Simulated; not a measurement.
GeO2, space group P3_221 (No. 154), a = 4.987 Å, b = 4.987 Å, c = 5.652 Å, α = 90.00°, β = 90.00°, γ = 120.00°

```json
{"site": "Ge", "Wyckoff": "3a", "x": "0.4513", "y": "0.0000", "z": "0.6667"}
{"site": "O", "Wyckoff": "6c", "x": "0.3969", "y": "0.3021", "z": "0.7576"}
```

Source: a calculation's input that goes back to an entry of the Crystallography Open Database (an earlier step may have relaxed or displaced it).

### Describe the coordination of Ge.

GeO4: a slightly distorted tetrahedron (coordination number 4, S = 0.13; next best see-saw, S = 8.6). Bonds: 4 × Ge–O 1.74 Å. The next neighbour, not counted, lies at 3.15 Å.

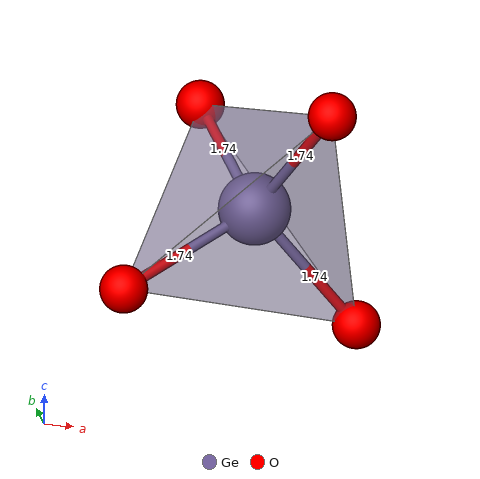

The polyhedron about Ge. The shape measure S (0 to 100) is the computed least-squares distance from an ideal polyhedron; S = 0 means ideal.

Timing: the PBEsol single point behind this (9 atoms in its input) took 8.4 s on 2 threads of Arm Neoverse V1, with a peak memory of 0.41 GiB. The host was shared with other jobs. The program was a development build.
